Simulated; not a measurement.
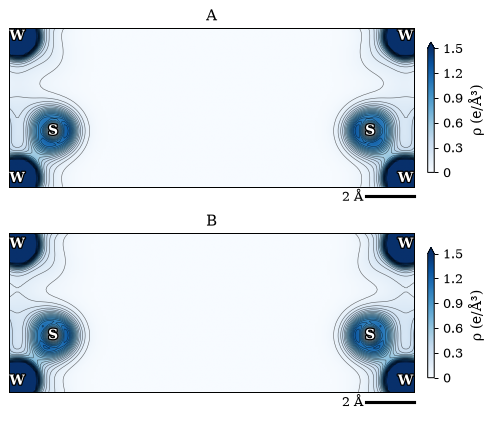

WS₂. The valence pseudo-density of two cells that differ in size and shape, on the (110) plane of each (indices in the axes of the calculation cell), at one length scale and on one colour scale; one has 51.5 and the other 55.5 Å³ an atom.

All numbers below come from DFT LDA, scalar-relativistic, plane waves, PAW.

The density is the valence pseudo-density of a PAW calculation; it isn't the true density close to the nuclei.

The larger cell:

```
W S
1.0
     3.43820    0.00000    0.00000
    -1.71910    2.97757    0.00000
     0.00000    0.00000   16.27255
W S
1 2
Direct
  0.33333 0.66667 0.00000
  0.66667 0.33333 0.90800
  0.66667 0.33333 0.09200
```

The smaller cell: a = 3.311 Å, b = 3.311 Å, c = 16.273 Å, α = 90.00°, β = 90.00°, γ = 120.00°.

Which is the denser cell? Describe the effect of the change.

Panel B is the smaller cell, by 7 % in volume. From the larger cell to the smaller, the shortest W–S contact goes from 2.49 to 2.43 Å, and the density at its midpoint from 0.56 to 0.61 e/Å³; the pressure goes from −6 to −3.7 GPa; the Kohn–Sham gap goes from 0.27 eV to 0.68 eV.

Of two timed runs behind this (LDA single point; inputs of 3 atoms), the shorter needed 10 s of wall time and the longer 12 s, on one thread of Intel Xeon at 2.7 GHz. Launch command: `dft run input.yaml --threads 1 --pin off --max-ram 2560MiB --backend cpu --events-out ev --progress --plain --runs-dir out`. The hosts were shared, so the times are rough. The program was a development build.
